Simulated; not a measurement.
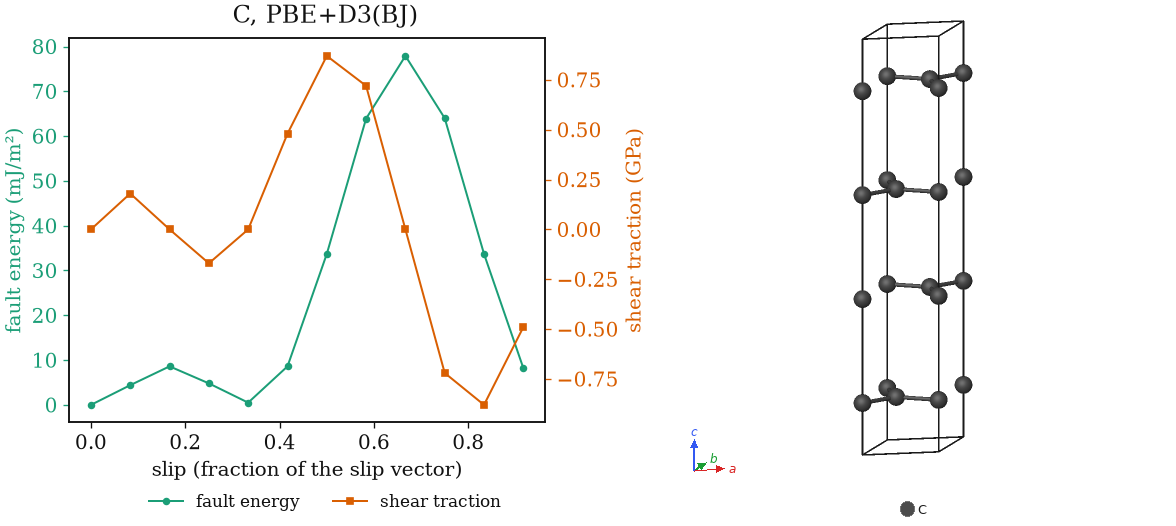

Fault energy and shear traction against slip for C, space group P6_3/mmc (No. 194). The cell is drawn beside the plot.

The highest fault energy among the points, a lower bound to the barrier to rigid slip along this vector, is 77.9 mJ/m² at slip 0.667; a local minimum of 0.5 mJ/m² at slip 0.333 lies on this line, which needn't make it a metastable fault. The shear traction goes from 0.00 GPa at slip 0.0000 to −0.49 GPa at 0.9167, not monotonically, with a high of 0.87 GPa at 0.5000 and a low of −0.88 GPa at 0.8333. The spacing at cut is 3.37 Å.

Calculation: rigid slide of a crystal across a plane by tilting cell vector c, one fault a cell, unrelaxed, by plane-wave density functional theory with PAW datasets, free energies less that of the undisturbed cell; scalar-relativistic. Level: PBE with D3(BJ), no spin polarisation.

| setting | value |
| --- | --- |
| wave cutoff | 420 eV |
| k mesh | 22×22×4 |
| occupations | Gaussian |
| smearing width | 0.15 eV |
| k shift | (0, 0, 0) (mesh steps) |
| start | relaxed |
| height of the cut | 0 (fraction of cell vector c) |
| slip vector | (1, 1) (multiples of cell vectors a and b) |

Starting cell:
```xyz
8
Lattice="-1.2325 -2.1347 0.0000 1.2325 -2.1347 0.0000 0.0000 0.0000 13.4769" Properties=species:S:1:pos:R:3 pbc="T T T"
C     0.0000   -4.2695   11.7916
C     0.0000   -4.2695    5.0532
C     0.0000    0.0000    1.6839
C     0.0000    0.0000    8.4224
C     0.0000   -2.8463   11.7916
C     0.0000   -2.8463    5.0532
C     0.0000   -1.4232    1.6839
C     0.0000   -1.4232    8.4224
```

Time and hardware: 12 of the runs behind this (PBE+D3(BJ) single point; inputs of 8 atoms) took 8.9 to 30 s of wall time each (median 22 s), on 2 threads of Arm Neoverse V1. Launch command: `dft run input.yaml --threads 2 --pin off --max-ram 5120MiB --backend cpu --events-out ev --progress --plain --runs-dir out`. The hosts were shared with other jobs. The program was a development build.
